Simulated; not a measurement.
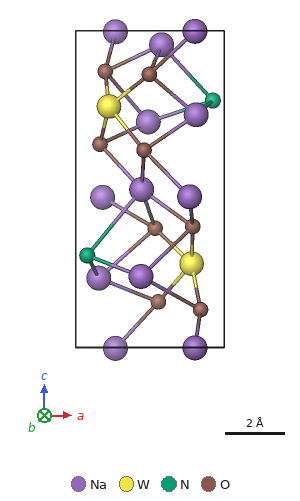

Starting frame of a dynamics run of a 22-atom cell of Na5WNO4. It starts from the last geometry of an earlier run, with fresh velocities. A ball-and-stick model of the reduced simulation cell, seen along the b axis. Bonds to atoms that aren't drawn are left out. Lengths and directions refer to the drawn axes.

All numbers below come from an electronic-structure code, DFT PBE-D3(BJ), scalar-relativistic, plane waves, PAW.

The input:
```yaml
accuracy: low
crystal:
  lattice:
    - [5.0116978657, -2.9323121671, 0.0]
    - [5.0116978657, 2.9323121671, 0.0]
    - [0.0, 0.0, 10.8040157654]
  atoms:
    - { symbol: Na, position: [0.15470792, 0.46263233, 0.78104307] }
    - { symbol: Na, position: [0.26698793, 0.18053796, 0.00294672] }
    - { symbol: Na, position: [0.76693709, 0.83820852, 0.52408873] }
    - { symbol: Na, position: [0.4886909, 0.18863356, 0.28769391] }
    - { symbol: Na, position: [0.57795274, 0.40681549, 0.04383597] }
    - { symbol: Na, position: [0.44344122, 0.58356515, 0.50092811] }
    - { symbol: Na, position: [0.43918305, 0.87775011, 0.77569261] }
    - { symbol: Na, position: [0.18066847, 0.16831278, 0.52579074] }
    - { symbol: Na, position: [0.80306858, 0.78956124, 0.00138707] }
    - { symbol: Na, position: [0.81142691, 0.58177267, 0.26496548] }
    - { symbol: W, position: [0.78052243, 0.24316103, 0.73531681] }
    - { symbol: W, position: [0.22339685, 0.8024119, 0.23875282] }
    - { symbol: "N", position: [0.92393865, 0.10128006, 0.22019339] }
    - { symbol: "N", position: [0.07693482, 0.91734084, 0.70936414] }
    - { symbol: O, position: [0.53444993, 0.22661044, 0.62332407] }
    - { symbol: O, position: [0.49552347, 0.80807903, 0.13751402] }
    - { symbol: O, position: [0.55643636, 0.15702154, 0.85581583] }
    - { symbol: O, position: [0.19825474, 0.55029829, 0.12811331] }
    - { symbol: O, position: [0.78840107, 0.47300139, 0.61796297] }
    - { symbol: O, position: [0.84085971, 0.40114302, 0.8805435] }
    - { symbol: O, position: [0.16286665, 0.60433595, 0.35790297] }
    - { symbol: O, position: [0.46015744, 0.84623224, 0.37685133] }
basis:
  ecutwfc: 420.0
kpoints:
  mp_grid: { grid: [2, 2, 1] }
hamiltonian:
  xc: pbe
  dispersion: d3bj
scf:
  occupations: { method: fermi_dirac, width: 0.05 }
  lower_state_search: "off"
md:
  timestep: 1
  n_steps: 140
  ensemble: nvt_langevin
  temperature: 1950.0
  initial_velocities: maxwell_boltzmann
  seed: 700384
  friction: 0.01
```

Launched with:
```bash
dft run input.yaml --threads 1 --pin off --max-ram 3072MiB --backend cpu --events-out ev --progress --plain --runs-dir out
```

**Predict how the run goes.**

The mean temperature in the second half is 1931 K (standard deviation 241 K). The potential energy in the second half lies on average 148 meV per atom above the first frame. Root-mean-square distances from the starting positions over the second half, with the common drift of all atoms taken out: Na 0.54 Å, O 0.42 Å, N 0.26 Å, W 0.24 Å. The run lasts only 140 fs, too short to tell vibration from diffusion.

Along the run (each row but the first and the last is the mean over the interval that it begins):

```tsv
time (fs)	potential energy (meV/atom)	T (K)
0.0	0.0	1861
17.0	102.9	1500
34.0	149.6	1652
51.0	151.2	1703
68.0	146.6	1710
85.0	175.8	1797
102.0	135.2	2106
119.0	130.3	2071
136.0	166.6	1901
```

The paths of the atoms:

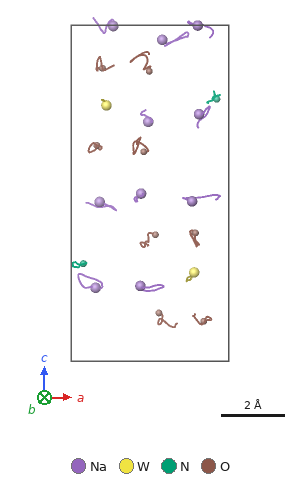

Limits of the set-up: the program's low-accuracy preset was used.

The run took 17 min on 1 thread of Arm Neoverse V1, with other jobs on the host, peak memory 0.66 GiB.
